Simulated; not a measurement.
## Si$_{4}$SO$_{8}$: geometry relaxation (part 3 of 3)

Continued. System: Si$_{4}$SO$_{8}$ (slab, 13 atoms in the cell). Method: DFT PBE, scalar-relativistic, plane waves, PAW; cutoff 420 eV, 6×6×1 k-mesh, Gaussian smearing of 0.05 eV, collinear spins.

Geometry of the input (Å; fractional positions):
```
5.0267  0.0000  0.0000
-2.5134  4.4641  0.0000
0.0000  0.0000  25.7508
O  0.2311  0.6462  0.3301
Si 0.3170  0.6340  0.3906
O  0.4524  0.4049  0.3959
O  0.5736  0.9632  0.4108
O  0.0108  0.5215  0.4256
Si 0.6462  0.2925  0.4309
O  0.5523  0.2796  0.4931
Si 0.6179  0.2739  0.5534
O  0.7192  0.0226  0.5673
O  0.8869  0.5996  0.5751
O  0.3061  0.1860  0.5868
Si 0.9522  0.9292  0.5941
S  1.1189  1.0959  0.6718
```

## What the program printed, continued
```
SCF iter  41: F=—  HF=-7992.394152 eV  |F-HF|=—  |Δ(HF+E_count)|=   1.16e-3  Δρ=1.02e-3 (↑2.95e-4 ↓1.02e-3)  dr2=3.52e-2  dr2_m=1.46e-3  M=2.000 μB ∫|m|=2.105 μB  β_m=0.14  ethr=2.31e-6  p=0.234 e·Å  D=7.34e-2 V/Å  ΔV_dip=-1.89 eV  dr2_dipole=1.60e-2  V_vac-E_F(+/−)=6.47/8.36 eV  ⟨swp⟩=2.4  Hψ=3344  notcnv=0  defer=293  recentre
SCF iter  42: F=—  HF=-7992.393569 eV  |F-HF|=—  |Δ(HF+E_count)|=   5.83e-4  Δρ=9.12e-4 (↑1.82e-4 ↓9.12e-4)  dr2=1.13e-2  dr2_m=1.28e-3  M=2.000 μB ∫|m|=2.099 μB  β_m=0.58  ethr=2.31e-6  p=0.230 e·Å  D=7.21e-2 V/Å  ΔV_dip=-1.86 eV  dr2_dipole=4.05e-3  V_vac-E_F(+/−)=6.50/8.36 eV  ⟨swp⟩=2.0  Hψ=2924  notcnv=0  defer=293
SCF iter  43: F=—  HF=-7992.395245 eV  |F-HF|=—  |Δ(HF+E_count)|=   1.68e-3  Δρ=1.69e-3 (↑1.72e-4 ↓1.69e-3)  dr2=5.38e-2  dr2_m=4.00e-3  M=2.000 μB ∫|m|=2.097 μB  β_m=0.44  ethr=2.31e-6  p=0.228 e·Å  D=7.13e-2 V/Å  ΔV_dip=-1.84 eV  dr2_dipole=2.16e-2  V_vac-E_F(+/−)=6.50/8.34 eV  ⟨swp⟩=2.4  Hψ=3077  notcnv=0  defer=293  recentre
SCF iter  44: F=—  HF=-7992.396327 eV  |F-HF|=—  |Δ(HF+E_count)|=   1.08e-3  Δρ=2.33e-3 (↑1.62e-4 ↓2.33e-3)  dr2=1.36e-1  dr2_m=7.47e-3  M=2.000 μB ∫|m|=2.098 μB  β_m=0.03  ethr=2.31e-6  p=0.226 e·Å  D=7.08e-2 V/Å  ΔV_dip=-1.82 eV  dr2_dipole=5.82e-2  V_vac-E_F(+/−)=6.52/8.34 eV  ⟨swp⟩=2.1  Hψ=3073  notcnv=0  defer=293
SCF iter  45: F=—  HF=-7992.397478 eV  |F-HF|=—  |Δ(HF+E_count)|=   1.15e-3  Δρ=3.33e-3 (↑6.62e-4 ↓3.33e-3)  dr2=2.74e-1  dr2_m=1.58e-2  M=2.000 μB ∫|m|=2.102 μB  β_m=0.50  ethr=2.31e-6  p=0.226 e·Å  D=7.08e-2 V/Å  ΔV_dip=-1.82 eV  dr2_dipole=1.16e-1  V_vac-E_F(+/−)=6.48/8.30 eV  ⟨swp⟩=2.3  Hψ=3292  notcnv=0  defer=293
SCF iter  46: F=-7992.294353 eV  HF=-7992.399264 eV  |F-HF|=1.05e-1  |Δ(HF+E_count)|=   1.79e-3  Δρ=1.71e-3 (↑1.74e-4 ↓1.71e-3)  dr2=7.79e-2  dr2_m=3.90e-3  M=2.000 μB ∫|m|=2.113 μB  β_m=0.43  ethr=2.31e-6  p=0.231 e·Å  D=7.24e-2 V/Å  ΔV_dip=-1.87 eV  dr2_dipole=3.39e-2  V_vac-E_F(+/−)=6.45/8.32 eV  ⟨swp⟩=3.0  Hψ=4034  notcnv=0  defer=293
SCF iter  47: F=-7992.135296 eV  HF=-7992.402734 eV  |F-HF|=2.67e-1  |Δ(HF+E_count)|=   3.47e-3  Δρ=2.51e-3 (↑1.71e-4 ↓2.51e-3)  dr2=1.95e-1  dr2_m=8.83e-3  M=2.000 μB ∫|m|=2.123 μB  β_m=0.82  ethr=2.31e-6  p=0.228 e·Å  D=7.15e-2 V/Å  ΔV_dip=-1.84 eV  dr2_dipole=8.58e-2  V_vac-E_F(+/−)=6.44/8.28 eV  ⟨swp⟩=3.0  Hψ=4105  notcnv=0  defer=290  recentre
SCF iter  48: F=-7989.016488 eV  HF=-7992.415534 eV  |F-HF|=3.40e0  |Δ(HF+E_count)|=   1.28e-2  Δρ=8.86e-3 (↑5.67e-4 ↓8.86e-3)  dr2=2.50e0  dr2_m=9.26e-2  M=2.000 μB ∫|m|=2.097 μB  β_m=0.82  ethr=2.31e-6  p=0.228 e·Å  D=7.13e-2 V/Å  ΔV_dip=-1.84 eV  dr2_dipole=1.08e0  V_vac-E_F(+/−)=6.57/8.40 eV  ⟨swp⟩=3.3  Hψ=3966  notcnv=0  defer=290  recentre
SCF iter  49: F=-7992.178057 eV  HF=-7992.399423 eV  |F-HF|=2.21e-1  |Δ(HF+E_count)|=   1.61e-2  Δρ=2.47e-3 (↑8.14e-4 ↓2.47e-3)  dr2=1.73e-1  dr2_m=4.46e-3  M=2.000 μB ∫|m|=2.096 μB  β_m=0.14  ethr=2.31e-6  p=0.235 e·Å  D=7.37e-2 V/Å  ΔV_dip=-1.90 eV  dr2_dipole=6.85e-2  V_vac-E_F(+/−)=6.50/8.40 eV  ⟨swp⟩=3.8  Hψ=3903  notcnv=0  defer=286  recentre
SCF iter  50: F=-7992.355067 eV  HF=-7992.398897 eV  |F-HF|=4.38e-2  |Δ(HF+E_count)|=   5.27e-4  Δρ=1.34e-3 (↑4.26e-4 ↓1.34e-3)  dr2=3.61e-2  dr2_m=1.56e-3  M=2.000 μB ∫|m|=2.100 μB  β_m=0.09  ethr=2.31e-6  p=0.235 e·Å  D=7.35e-2 V/Å  ΔV_dip=-1.89 eV  dr2_dipole=1.32e-2  V_vac-E_F(+/−)=6.49/8.38 eV  ⟨swp⟩=2.9  Hψ=3520  notcnv=0  defer=284
SCF iter  51: F=-7992.398027 eV  HF=-7992.400949 eV  |F-HF|=2.92e-3  |Δ(HF+E_count)|=   2.05e-3  Δρ=1.06e-3 (↑4.12e-4 ↓1.06e-3)  dr2=6.16e-3  dr2_m=1.30e-3  M=2.000 μB ∫|m|=2.103 μB  β_m=0.40  ethr=2.31e-6  p=0.235 e·Å  D=7.37e-2 V/Å  ΔV_dip=-1.90 eV  dr2_dipole=6.58e-4  V_vac-E_F(+/−)=6.48/8.38 eV  ⟨swp⟩=2.5  Hψ=3070  notcnv=0  defer=282
SCF iter  52: F=-7992.376045 eV  HF=-7992.404420 eV  |F-HF|=2.84e-2  |Δ(HF+E_count)|=   3.47e-3  Δρ=9.71e-4 (↑2.05e-4 ↓9.71e-4)  dr2=2.18e-2  dr2_m=1.44e-3  M=2.000 μB ∫|m|=2.109 μB  β_m=0.40  ethr=2.31e-6  p=0.230 e·Å  D=7.20e-2 V/Å  ΔV_dip=-1.85 eV  dr2_dipole=9.74e-3  V_vac-E_F(+/−)=6.48/8.34 eV  ⟨swp⟩=2.9  Hψ=3395  notcnv=0  defer=285  recentre
SCF iter  53: F=-7992.353042 eV  HF=-7992.404751 eV  |F-HF|=5.17e-2  |Δ(HF+E_count)|=   3.31e-4  Δρ=1.55e-3 (↑2.05e-4 ↓1.55e-3)  dr2=4.20e-2  dr2_m=2.96e-3  M=2.000 μB ∫|m|=2.101 μB  β_m=0.12  ethr=2.31e-6  p=0.227 e·Å  D=7.12e-2 V/Å  ΔV_dip=-1.83 eV  dr2_dipole=1.58e-2  V_vac-E_F(+/−)=6.51/8.34 eV  ⟨swp⟩=2.1  Hψ=2646  notcnv=0  defer=284  recentre
SCF iter  54: F=-7992.382797 eV  HF=-7992.404496 eV  |F-HF|=2.17e-2  |Δ(HF+E_count)|=   2.56e-4  Δρ=1.30e-3 (↑1.82e-4 ↓1.30e-3)  dr2=1.95e-2  dr2_m=2.15e-3  M=2.000 μB ∫|m|=2.102 μB  β_m=0.04  ethr=2.31e-6  p=0.227 e·Å  D=7.10e-2 V/Å  ΔV_dip=-1.83 eV  dr2_dipole=6.64e-3  V_vac-E_F(+/−)=6.50/8.33 eV  ⟨swp⟩=1.0  Hψ=1765  notcnv=0  defer=283  recentre
SCF iter  55: F=-7992.397707 eV  HF=-7992.401955 eV  |F-HF|=4.25e-3  |Δ(HF+E_count)|=   2.54e-3  Δρ=1.06e-3 (↑3.82e-4 ↓1.06e-3)  dr2=7.04e-3  dr2_m=1.26e-3  M=2.000 μB ∫|m|=2.103 μB  β_m=0.25  ethr=2.31e-6  p=0.235 e·Å  D=7.34e-2 V/Å  ΔV_dip=-1.89 eV  dr2_dipole=9.37e-4  V_vac-E_F(+/−)=6.49/8.38 eV  ⟨swp⟩=2.7  Hψ=3222  notcnv=0  defer=284
SCF iter  56: F=-7992.395862 eV  HF=-7992.404519 eV  |F-HF|=8.66e-3  |Δ(HF+E_count)|=   2.56e-3  Δρ=1.09e-3 (↑1.92e-4 ↓1.09e-3)  dr2=9.42e-3  dr2_m=1.56e-3  M=2.000 μB ∫|m|=2.103 μB  β_m=0.51  ethr=2.31e-6  p=0.227 e·Å  D=7.12e-2 V/Å  ΔV_dip=-1.83 eV  dr2_dipole=2.52e-3  V_vac-E_F(+/−)=6.50/8.34 eV  ⟨swp⟩=2.7  Hψ=3585  notcnv=0  defer=282
SCF iter  57: F=-7992.360068 eV  HF=-7992.407474 eV  |F-HF|=4.74e-2  |Δ(HF+E_count)|=   2.96e-3  Δρ=1.87e-3 (↑1.83e-4 ↓1.87e-3)  dr2=4.09e-2  dr2_m=4.59e-3  M=2.000 μB ∫|m|=2.102 μB  β_m=0.55  ethr=2.31e-6  p=0.220 e·Å  D=6.89e-2 V/Å  ΔV_dip=-1.77 eV  dr2_dipole=1.55e-2  V_vac-E_F(+/−)=6.52/8.30 eV  ⟨swp⟩=2.9  Hψ=3450  notcnv=0  defer=283  recentre
SCF iter  58: F=-7992.399580 eV  HF=-7992.406320 eV  |F-HF|=6.74e-3  |Δ(HF+E_count)|=   1.15e-3  Δρ=9.10e-4 (↑2.80e-4 ↓9.10e-4)  dr2=7.01e-3  dr2_m=1.21e-3  M=2.000 μB ∫|m|=2.107 μB  β_m=0.57  ethr=2.31e-6  p=0.222 e·Å  D=6.97e-2 V/Å  ΔV_dip=-1.79 eV  dr2_dipole=2.44e-3  V_vac-E_F(+/−)=6.50/8.30 eV  ⟨swp⟩=2.0  Hψ=2658  notcnv=0  defer=282
SCF iter  59: F=-7992.405271 eV  HF=-7992.408109 eV  |F-HF|=2.84e-3  |Δ(HF+E_count)|=   1.79e-3  Δρ=1.40e-3 (↑2.69e-4 ↓1.40e-3)  dr2=6.95e-3  dr2_m=2.60e-3  M=2.000 μB ∫|m|=2.108 μB  ethr=1.43e-6  p=0.218 e·Å  D=6.84e-2 V/Å  ΔV_dip=-1.76 eV  dr2_dipole=1.36e-3  V_vac-E_F(+/−)=6.51/8.27 eV  ⟨swp⟩=18.1  Hψ=17464  notcnv=0
Mixer restart at iter 59: flushing history
iteration 59: the SCF's residuals had fallen too slowly under its mixing. It goes on by minimising its free energy, and can end on another state than longer mixing would; under `scf.algorithm: density_mixing` no SCF does so, but by `scf.convergence.dm_fallback`
SCF iter  60: F=—  HF=-7992.412574 eV  |F-HF|=—  |Δ(HF+E_count)|=   4.47e-3  Δρ=9.96e-4 (↑4.92e-4 ↓9.96e-4)  dr2=1.82e-2  dr2_m=2.13e-3  M=2.000 μB ∫|m|=2.102 μB  ethr=1.43e-6  p=0.218 e·Å  D=6.83e-2 V/Å  ΔV_dip=-1.76 eV  dr2_dipole=7.60e-3  V_vac-E_F(+/−)=6.51/8.26 eV  ⟨swp⟩=14.8  Hψ=17858  notcnv=0
SCF iter  61: F=—  HF=-7992.415402 eV  |F-HF|=—  |Δ(HF+E_count)|=   2.83e-3  Δρ=4.78e-4 (↑3.07e-4 ↓4.78e-4)  dr2=5.69e-3  dr2_m=6.50e-4  M=2.000 μB ∫|m|=2.106 μB  ethr=1.43e-6  p=0.230 e·Å  D=7.19e-2 V/Å  ΔV_dip=-1.85 eV  dr2_dipole=2.65e-3  V_vac-E_F(+/−)=6.49/8.35 eV  ⟨swp⟩=10.4  Hψ=13033  notcnv=0
SCF iter  62: F=—  HF=-7992.467491 eV  |F-HF|=—  |Δ(HF+E_count)|=   5.21e-2  Δρ=1.49e-2 (↑3.65e-4 ↓1.49e-2)  dr2=6.20e0  dr2_m=2.87e-1  M=2.000 μB ∫|m|=2.119 μB  ethr=1.43e-6  p=0.203 e·Å  D=6.35e-2 V/Å  ΔV_dip=-1.64 eV  dr2_dipole=2.69e0  V_vac-E_F(+/−)=6.65/8.28 eV  ⟨swp⟩=11.4  Hψ=13968  notcnv=0
SCF iter  63: F=—  HF=-7992.422498 eV  |F-HF|=—  |Δ(HF+E_count)|=   4.50e-2  Δρ=1.04e-3 (↑2.48e-4 ↓1.04e-3)  dr2=2.61e-2  dr2_m=1.72e-3  M=2.000 μB ∫|m|=2.110 μB  ethr=1.43e-6  p=0.230 e·Å  D=7.19e-2 V/Å  ΔV_dip=-1.85 eV  dr2_dipole=1.12e-2  V_vac-E_F(+/−)=6.49/8.34 eV  ⟨swp⟩=11.2  Hψ=14053  notcnv=0
```

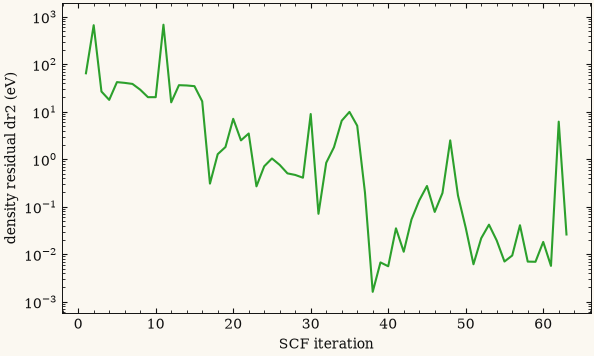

Figure 1. Convergence of the self-consistent field: density residual dr2 against the SCF iteration. The run ended after 63 iterations.

## What the run reported

| quantity | value |
| --- | --- |
| outcome | stopped at the time limit |
| wall time | 9.1 min (CPU time 18 min) |
| peak memory | 2.3 GiB |

## Diagnosis

The run was cut off by its time limit, so the output is incomplete.

Hardware: 2 threads of Arm Neoverse V2. The host was shared with other jobs. The program was a development build.
